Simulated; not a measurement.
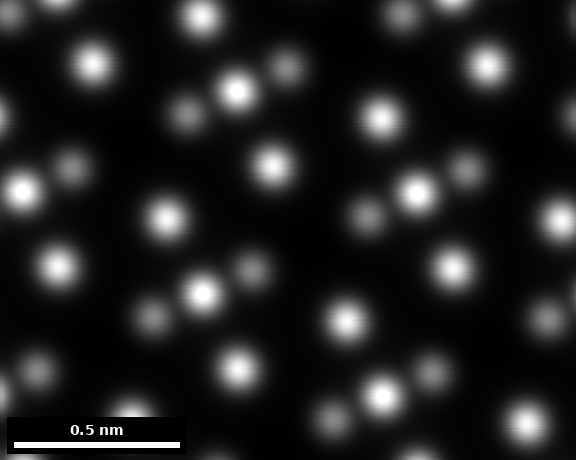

HAADF-like image of a crystal. Simulated incoherent Z contrast: every atom adds Z^1.6 spread by a probe of 0.89 Å full width; channelling and multiple scattering are left out. The probe carries 15 % of its weight in a tail 2.5 times as wide. The display is stretched by a gamma of 0.8; percentages refer to the linear signal. A slight drift was added.

Q: Measure the repeat of the pattern.

A: The pattern repeats on a centred rectangular net of 7.2 × 10.2 Å.

Q: What is the plane group of the image?

A: c2mm: perpendicular mirror lines on a centred net, with further twofold points between them.

The crystal is Rb2PdCl6 (Fm-3m, No. 225) seen along [110]. Structure used: the end point of a relaxation with the program, DFT, PAW plane waves, pbe.

Cost: the run behind this (9 atoms in its input) needed 76 s of wall time on 2 threads (processor not recorded). The program was a development build.
